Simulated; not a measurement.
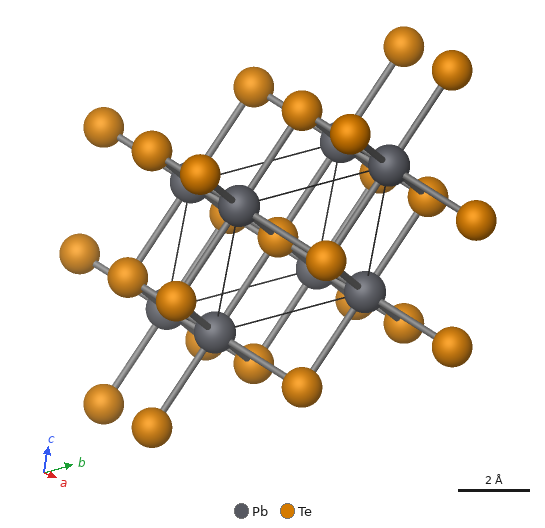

The image is a ball-and-stick drawing of a crystal, viewed slightly off an axis. The simulation cell is outlined; an atom on or near a face, edge or corner is repeated at each equivalent position. Every bond is drawn to its end, so some atoms lie outside the box.

```yaml
crystal:
  lattice:
    - [0.00000, 3.25387, 3.25387]
    - [3.25387, 0.00000, 3.25387]
    - [3.25387, 3.25387, 0.00000]
  atoms:
    - { symbol: Pb, position: [0.00000, 0.00000, 0.00000] }
    - { symbol: Te, position: [0.50000, 0.50000, 0.50000] }
```

Results below were computed with an electronic-structure code, DFT, PAW plane waves, PBE; the settings were a cutoff energy of 420 eV, a 7×7×7 grid in reciprocal space, cold smearing of 0.1 eV, no spin polarisation.

### How are the electrons shared out in a Bader analysis?

Te -0.70 e; Pb +0.70 e.

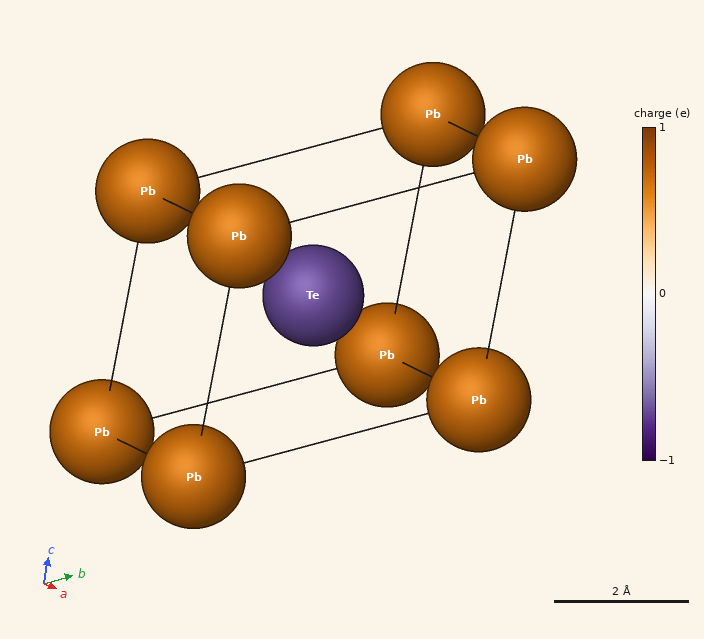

The atoms coloured by those charges.

Shown is a structure as deposited in the Crystallography Open Database, scaled to 102.1 % of the listed volume, as it stood before any relaxation. The program was used for an electronic-structure calculation on it.

The run behind this (2 atoms in its input) took 16 s of wall time on one thread (processor not recorded). The program was a development build.
